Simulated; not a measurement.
# Energy of TiAl$_{3}$ along a shift of atoms along one path

System: TiAl$_{3}$ (P4mm, 8 atoms in the cell).
Method: DFT PBEsol, scalar-relativistic, plane waves, PAW, no spin polarisation.

The 8 runs differ only in the geometry, by a shift of atoms along one path in a fixed cell. The shift s is measured from run 5: Al5 moves along the Cartesian direction (0.00, −1.00, 0.00), and Ti1, Ti2, Al3, Al4, Al6, Al7 and Al8 with it in fixed proportion. The structure derives from a Materials Project entry.

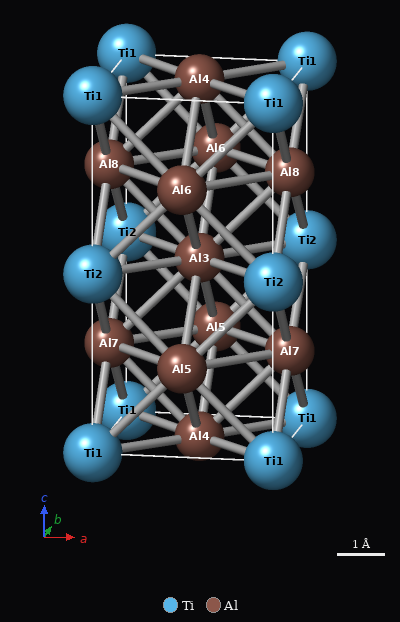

Figure 1. The structure of run 5 (ball-and-stick view of the cell of the calculation, seen slightly off an axis; atoms are numbered from 1 in the order of the input). An atom can appear more than once, as a periodic image.

### Input of run 5
```yaml
crystal:
  lattice:
    - [3.9483448101, 0.0, 0.0]
    - [0.0, 3.9483448101, 0.0]
    - [0.0, 0.0, 7.8966896202]
  atoms:
    - { symbol: Ti, position: [0.0, 0.0134987126, 0.0] }
    - { symbol: Ti, position: [0.0, 0.0134987126, 0.5] }
    - { symbol: Al, position: [0.5, 0.4975239939, 0.5] }
    - { symbol: Al, position: [0.5, 0.4975239939, 0.0] }
    - { symbol: Al, position: [0.5, -0.0189953015, 0.25] }
    - { symbol: Al, position: [0.5, -0.0189953015, 0.75] }
    - { symbol: Al, position: [0.0, 0.4975237156, 0.25] }
    - { symbol: Al, position: [0.0, 0.4975237156, 0.75] }
basis:
  ecutwfc: 420
kpoints:
  mp_grid: { grid: [12, 12, 6] }
hamiltonian:
  xc: pbesol
scf:
  occupations: { method: gaussian, width: 0.15 }
output:
  forces: true
  stress: true
  eigenvalues: true
```

Command:
```bash
dft run input.yaml --threads 2 --pin off --max-ram 5120MiB --backend cpu --events-out ev --progress --plain --runs-dir out
```

Lattice vectors (Å) and fractional positions of run 5:
```
   3.948345    0.000000    0.000000
   0.000000    3.948345    0.000000
   0.000000    0.000000    7.896690
Ti  0.000000  0.013499  0.000000
Ti  0.000000  0.013499  0.500000
Al  0.500000  0.497524  0.500000
Al  0.500000  0.497524  0.000000
Al  0.500000 -0.018995  0.250000
Al  0.500000 -0.018995  0.750000
Al  0.000000  0.497524  0.250000
Al  0.000000  0.497524  0.750000
```

Run 3 differs from it as follows:
```diff
-    - { symbol: Ti, position: [0.0, 0.0134987126, 0.0] }
-    - { symbol: Ti, position: [0.0, 0.0134987126, 0.5] }
-    - { symbol: Al, position: [0.5, 0.4975239939, 0.5] }
-    - { symbol: Al, position: [0.5, 0.4975239939, 0.0] }
-    - { symbol: Al, position: [0.5, -0.0189953015, 0.25] }
-    - { symbol: Al, position: [0.5, -0.0189953015, 0.75] }
-    - { symbol: Al, position: [0.0, 0.4975237156, 0.25] }
-    - { symbol: Al, position: [0.0, 0.4975237156, 0.75] }
+    - { symbol: Ti, position: [0.0, 0.0044995709, 0.0] }
+    - { symbol: Ti, position: [0.0, 0.0044995709, 0.5] }
+    - { symbol: Al, position: [0.5, 0.4991746646, 0.5] }
+    - { symbol: Al, position: [0.5, 0.4991746646, 0.0] }
+    - { symbol: Al, position: [0.5, -0.0063317672, 0.25] }
+    - { symbol: Al, position: [0.5, -0.0063317672, 0.75] }
+    - { symbol: Al, position: [0.0, 0.4991745719, 0.25] }
+    - { symbol: Al, position: [0.0, 0.4991745719, 0.75] }
```

### Results, with one run withheld

```csv
run,shift s of Al5 (Å),"free energy per atom, from the lowest run given (meV)",pressure (GPa),force along the path (eV/Å)
1,−0.2750,62.39,1.77,5.346
2,−0.1750,12.44,0.47,2.655
3,−0.0500,?,?,?
4,−0.0250,0.00,0.15,−1.326
5,0.0000,5.18,0.28,−1.990
6,0.0500,21.78,0.72,−3.323
7,0.0750,33.21,1.02,−3.994
8,0.1000,46.74,1.37,−4.668
```

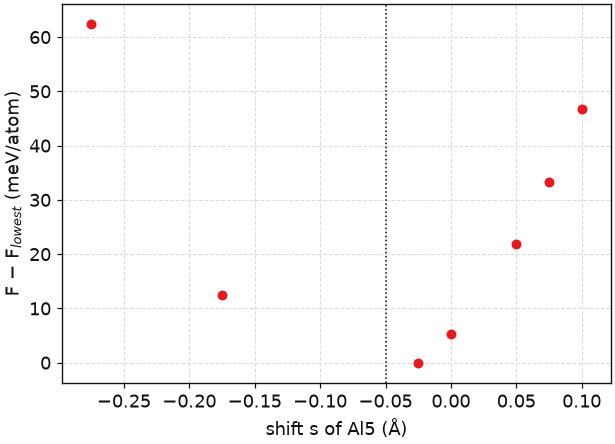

Figure 2. Free energy per atom of the runs given; the dotted line marks run 3.

What should run 3 give?

A cubic polynomial in the coordinate, fitted to the 7 runs given, misses them by at most 0.02 meV per atom. With x = s + 0.0357, it reads F = −1.609 + 130.77 x + 1662.1 x² − 8.188 x³ (meV per atom). At run 3 it gives −3.14 meV per atom, and the run itself gives −3.11. The slope of the fit gives a force −dF/ds of −0.666 eV/Å along the path (summed over the atoms that move), and the printed forces give −0.663 eV/Å. The fit has its minimum at s = −0.0750 Å.

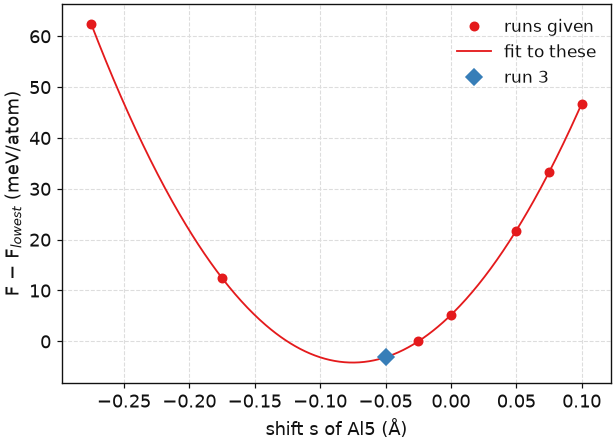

Figure 3. The fit and the withheld run.

### Output, shortened to warnings, some set-up lines, iterations and results (run 3)
```
Basis set: ecut = 420 eV, 2435 PW (Γ), exchange–correlation on 54×54×108 points (8 copies of the dense FFT grid, shifted against one another)
Symmetry: 8 space group operations
k-points: 196 of 864 (time reversal used)
Initial density: superposition of atomic densities (neutral atoms: chi_scale 0, normalization atom), corrected by the library's trained network
[...]
SCF iter   1: F=—  HF=-8098.119697 eV  |F-HF|=—  |Δ(HF+E_count)|=         —  Δρ=3.09e-3  dr2=1.59e-2  ethr=1.77e-3  ⟨swp⟩=6.2  Hψ=27443  notcnv=0
SCF iter   2: F=—  HF=-8098.116794 eV  |F-HF|=—  |Δ(HF+E_count)|=   2.90e-3  Δρ=1.76e-3  dr2=5.14e-3  ethr=3.80e-5  ⟨swp⟩=1.1  Hψ=7279  notcnv=0
SCF iter   3: F=—  HF=-8098.115421 eV  |F-HF|=—  |Δ(HF+E_count)|=   1.37e-3  Δρ=3.16e-4  dr2=2.89e-4  ethr=1.22e-5  ⟨swp⟩=2.9  Hψ=10238  notcnv=0
SCF iter   4: F=—  HF=-8098.115373 eV  |F-HF|=—  |Δ(HF+E_count)|=   4.78e-5  Δρ=6.32e-5  dr2=4.84e-6  ethr=6.88e-7  ⟨swp⟩=2.0  Hψ=6861  notcnv=0
SCF iter   5: F=—  HF=-8098.115526 eV  |F-HF|=—  |Δ(HF+E_count)|=   1.54e-4  Δρ=2.03e-5  dr2=4.54e-7  ethr=1.15e-8  ⟨swp⟩=2.0  Hψ=9231  notcnv=0
SCF iter   6: F=-8098.115526 eV  HF=-8098.115526 eV  |F-HF|=1.87e-8  |Δ(HF+E_count)|=   9.65e-8  Δρ=3.98e-6  dr2=2.58e-8  ethr=2.38e-10  ⟨swp⟩=7.8  Hψ=22246  notcnv=0
SCF 1 converged in 6 iterations: F = -8098.115526 eV  dr2 = 2.58e-8
SCF converged after 6 iterations
Free energy (F): -8098.115526 eV
Harris-Foulkes:  -8098.115526 eV  (|F-HF|=1.87e-8)
Internal energy: -8098.058784 eV  (E = F + TS)
E sigma→0 (E₀):  -8098.087155 eV
Entropy (-TS):   -0.056743 eV (-7.093 meV/atom)
Fermi energy:    10.473665 eV
--- Per-component energies (eV) ---
  E_band       = -290.507039
  E_kinetic    = 692.374323
  E_local      = -2366.191065  (includes V_loc(G=0)·N_el)
  E_nonlocal   = 84.320955
  E_hartree    = 1044.446548
  E_xc         = -433.981173
  E_vxc        = -423.385939  (∫ρ·V_xc dr)
  E_paw        = -4776.381617  (= ΣΔE_a)
  E_vpaw       = -366.527144  (= ΣTr[D̂ρ^β])
  E_aug_tail   = 0.000202  (compensation charges beyond the density's cutoff)
  E_ewald      = -2343.040559
  E_core_change = 0.393603  (= ΣΔE_core)
  E_smearing   = -0.056743  (= −TS)
  E_closure    = -0.000000  (closes the sum)
  Σ components = -8098.115526   (vs F -8098.115526, Δ=0.00e0)
--- Forces (eV/Å), atoms counted from 1 ---
  atom   1  Ti     0.00000000    -0.21645460     0.00000000
  atom   2  Ti     0.00000000    -0.21645460     0.00000000
  atom   3  Al     0.00000000     0.02239620    -0.00000000
  atom   4  Al     0.00000000     0.02239620    -0.00000000
  atom   5  Al     0.00000000     0.17165976     0.00000000
  atom   6  Al     0.00000000     0.17165976     0.00000000
  atom   7  Al     0.00000000     0.02239901     0.00000000
  atom   8  Al     0.00000000     0.02239901     0.00000000
  max |Σ_I F_I| component: 7.40e-7 eV/Å
--- Stress (GPa, compression-positive) ---
        0.057298       0.000000       0.000000
        0.000000       0.079897       0.000000
        0.000000       0.000000       0.057296
  P = ⅓ Tr σ = 0.0648 GPa (0.648 kbar)
```

Cost: 8 timed runs behind this (PBEsol single point; inputs of 8 atoms) took 25 to 32 s of wall time each (median 26 s), on 2 threads of Arm Neoverse V2. The hosts were shared, and the program was a development build.
